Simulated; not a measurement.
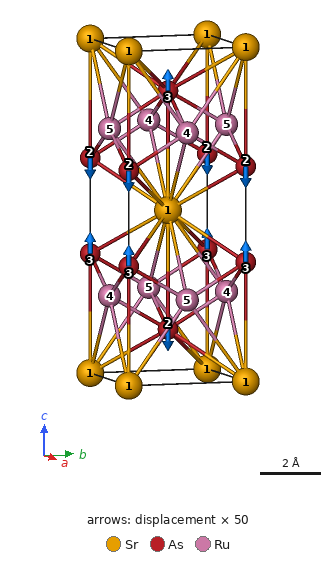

A relaxation of solid SrAs2Ru2 (set up in I4/mmm). The starting structure is drawn; blue arrows show the displacements (the part carried along by the change of the cell is left out), 50 times their true length.

Style: ball-and-stick. Shown: the conventional cell (2 times the calculation's cell), slightly off an axis. Lengths and directions refer to the drawn axes.

Method: DFT PBE, scalar-relativistic, plane waves, PAW. Set-up: plane-wave cutoff 420 eV; k-point mesh 12 × 12 × 12; occupations gaussian; smearing width 0.1 eV; no spin polarisation; cell and atoms relaxed; force threshold 0.005 eV/Å; at most 80 steps.

**Atoms of which element are displaced furthest, and by how much?**

Arsenic: up to 0.015 Å, against 0.000 Å for ruthenium.

**Describe the change and its energy.**

The largest moves relative to the cell, 0.015 Å, are those of As2 and As3. As3 goes along +c. Ru and Sr stay in place. Cell: a = b 4.175 → 4.202 Å (+0.6 %), c 11.401 → 11.384 Å (−0.1 %). Volume +1.1 %. Among the contacts that change: As2–Ru4 2.416 → 2.435 Å, Sr1–As2 4.068 → 4.077 Å, Sr1–As2 (another image) 3.374 → 3.382 Å, Sr1–Ru4 3.533 → 3.537 Å. The space group stays I4/mmm (No. 139). Over 3 accepted moves (4 points after the start) the energy falls by 3.0 meV per atom. The largest force component goes from 0.37 to 0.00019 eV/Å. The pressure goes from 2.25 to 0.00 GPa. The SCF was repeated once at an unchanged geometry on a basis and grid sized afresh for the cell, which shifted the energy by less than 0.05 meV per atom at most. The run took 2 min on 2 threads of Arm Neoverse V1, on a shared host, peak memory 0.83 GiB.
